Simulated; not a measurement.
Consider KMgH$_{3}$.

Input file:

```
crystal:
  lattice:
    - [3.8690407952, 0.0, 0.0]
    - [0.0, 3.8690407952, 0.0]
    - [0.0, 0.0, 3.9751780491]
  atoms:
    - { symbol: K, position: [0.0, 0.0, 0.0] }
    - { symbol: Mg, position: [0.5, 0.5, 0.5] }
    - { symbol: H, position: [0.0, 0.5, 0.5] }
    - { symbol: H, position: [0.4433987617, 0.0, 0.5] }
    - { symbol: H, position: [0.5566012383, 0.5, 0.0] }
basis:
  ecutwfc: 520.0
kpoints:
  mp_grid: { grid: [8, 8, 8] }
hamiltonian:
  xc: pbesol
scf:
  occupations: { method: gaussian, width: 0.05 }
output:
  forces: true
  stress: true
  eigenvalues: true
  write_density: true
  write_potential: true
  elf: true
  volumetric_format: npy
```

Command:

```sh
dft run input.yaml --threads 1 --pin off --max-ram 2048MiB --backend cpu --events-out ev --progress --plain --runs-dir out
```

Below, planes, directions and counts refer to the conventional cell (a = 3.87 Å, b = 3.98 Å, c = 3.87 Å, α = 90.00°, β = 90.00°, γ = 90.00°).

Space group Pmm2; changed on purpose from its base cell (mode 10 frozen in at -0.225 Å, equal normal strain along x and y -0.0267); not relaxed (largest force 0.4 eV/Å); computed pressure about 2 GPa in this cell.

All numbers below come from an electronic-structure code, DFT PBEsol, scalar-relativistic, plane waves, PAW.

### Predict the valence pseudo-density and electron localisation function between the atoms.

Mg–H (1.93 Å): ρ is about 0.21 e/Å³ halfway; the ELF climbs to about 1 towards the hydrogen; a hydride-like H with a filled shell, bound largely ionically.
K–H (2.77 Å): ρ is about 0.09 e/Å³ halfway; the ELF climbs to about 1 towards the hydrogen: an ionic contact to a hydride ion.

### Metal or insulator at this level of theory?

It is gapped, with a Kohn–Sham gap of 2.4 eV on the k-point mesh (the band edges may lie off the mesh, which would make the gap smaller).

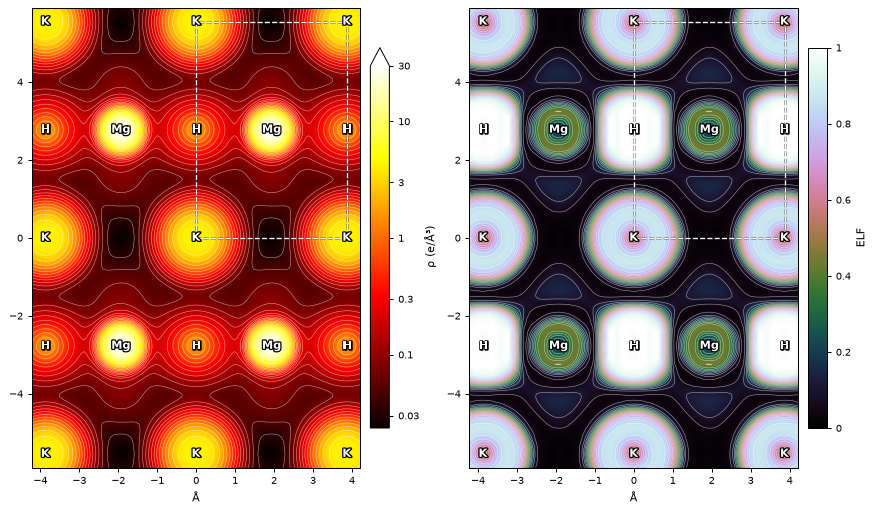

Computed valence pseudo-density and electron localisation function on the (110) plane of the conventional cell, in this order. 

Core electrons are frozen (PAW), and the valence fields are smoothed inside the atomic spheres.

Timing: the PBEsol single point behind this (5 atoms in its input) needed 9.1 s on one thread of Intel Xeon 6975P-C (Granite Rapids), with a peak memory of 0.5 GiB. The host was shared, and the program was a development build.
